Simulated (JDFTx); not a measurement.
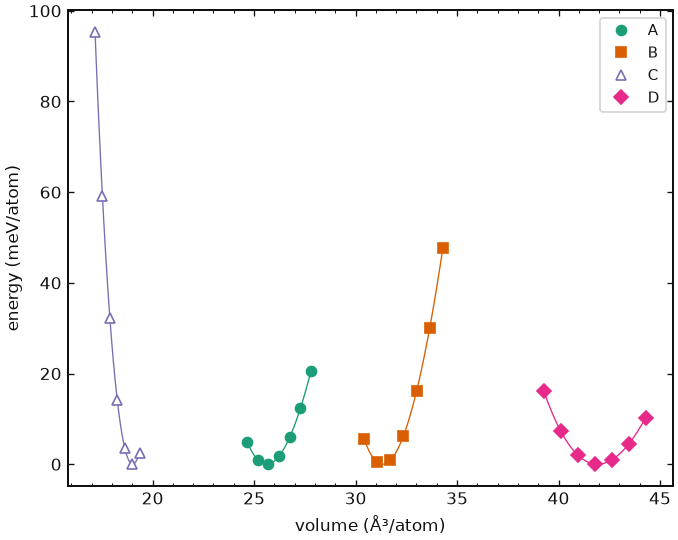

The picture above shows the energy against volume, with one curve for each compound, for HfTe₂, MgBr₂, PbI₂ and PtS₂ (all in space group P-3m1 (No. 164)). The labels are replaced by letters.

Method: plane-wave DFT, no spin polarisation; energies at scaled volumes of the given cell, shape and fractions fixed, counted from the fit's minimum, third-order Birch-Murnaghan fit (JDFTx 1.7.0 (patched build)). Level: PBEsol.

```csv
setting,value
occupations,Fermi–Dirac
smearing width,0.05 eV
potentials,PseudoDojo SR PBEsol 0.4.1 standard
```

Which letter stands for which compound?

Answer. A: MgBr2; B: HfTe2; C: PtS2; D: PbI2.

Limits of the calculation: spin-orbit coupling left out, heavy elements (PtS2, PbI2); the atomic fractions, and in a volume scan the shape, are frozen while scaling, which makes layered, chain and framework solids too stiff.
